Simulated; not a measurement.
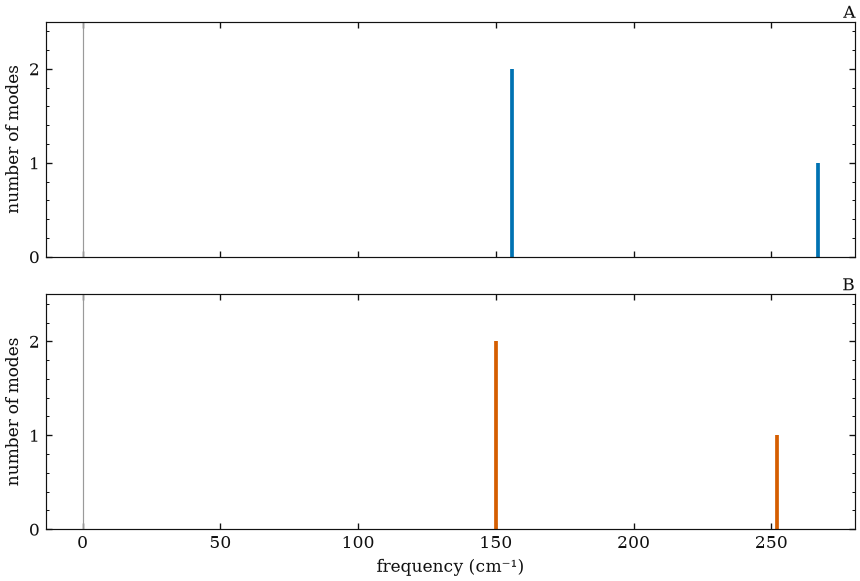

The figure compares two calculations of the zone-centre optical phonon frequencies (the three acoustic modes are left out). The first is for Rh, space group P6_3/mmc (No. 194).

Starting cell:
```yaml
crystal:
  lattice:
    - [2.70050, 0.00000, 0.00000]
    - [-1.35025, 2.33870, 0.00000]
    - [0.00000, 0.00000, 4.35247]
  atoms:
    - { symbol: Rh, position: [0.66667, 0.33333, 0.75000] }
    - { symbol: Rh, position: [0.33333, 0.66667, 0.25000] }
```

How it was computed, with an electronic-structure code: harmonic phonon frequencies at the zone centre with atoms at rest in the given cell, without the long-range term of polar modes, the three translations left out, imaginary frequencies are negative; plane waves with PAW datasets, Γ-centred k mesh. Level: PBE, no spin polarisation.

```tsv
setting	value
wave cutoff	420 eV
k mesh	18×18×10
occupations	Fermi–Dirac
smearing width	0.15 eV
pressure	8 GPa
phonon method	linear response
```

In the second, the cell is compressed by 2.3 % in volume, to 13.43 Å³/atom, with shape and atoms relaxed (pressure 15 GPa against 8).

**Which of A and B is the second calculation, and what did the change do?**

A. The highest mode rises from 252.2 to 267.1 cm⁻¹ (+5.9 %) and the lowest optical mode rises from 149.9 to 155.8 cm⁻¹ (+3.9 %). The shift of the highest mode amounts to a Grüneisen parameter of 2.52.

For both, limits of the calculation: metal sensitive to the k mesh.

Time and hardware: of two timed runs behind this (PBE phonon), the shorter needed 38 s of wall time and the longer 39 s, on one thread of AMD EPYC 9R45 (Zen 5). Launch command: `dft run input.yaml --threads 1 --pin off --max-ram 3072MiB --backend cpu --events-out ev --progress --plain --runs-dir out`. The hosts were shared, and the program was a development build.
